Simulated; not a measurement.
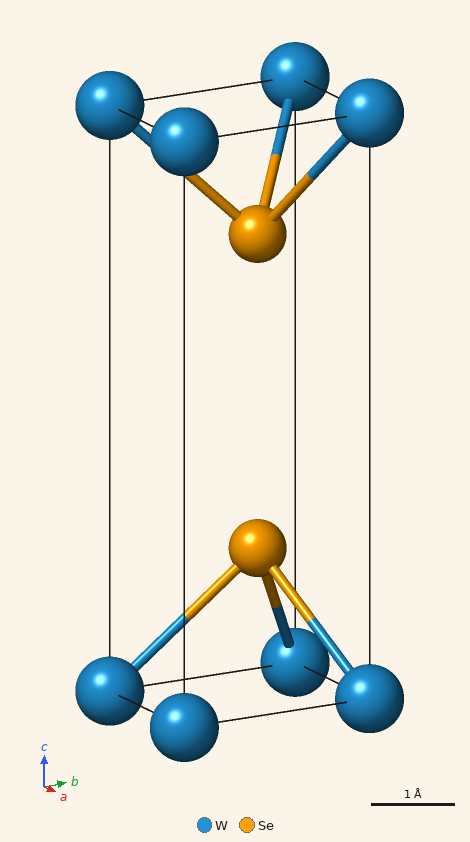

This ball-and-stick model is shown slightly off an axis. Lines trace the edges of the unit cell.

The box has a = 3.298 Å, b = 3.371 Å, c = 7.184 Å, α = 90.00°, β = 90.00°, γ = 122.19°.

Question: Count the atoms and give the formula.

Answer: WSe$_{2}$. The cell holds 1 W, 2 Se, counting shared atoms by their share.

Question: How many neighbours does Se have, and of what kind?

Answer: Three W in a trigonal pyramidal arrangement at about 2.5 Å.

Question: Is the bonded network molecular, chain-like, layered or three-dimensional?

Answer: The bonds build WSe2 layers parallel to (001).

Starting structure: a structure listed in the Materials Project. The cell was then strained or its atoms displaced on purpose. It was the input of a calculation with the program.

Time and hardware: the r2SCAN single point behind this (3 atoms in its input) took 20 s of wall time on 4 threads of Arm Neoverse V2, with a peak memory of 0.74 GiB. The host was shared, so the time is rough. The program was a development build.
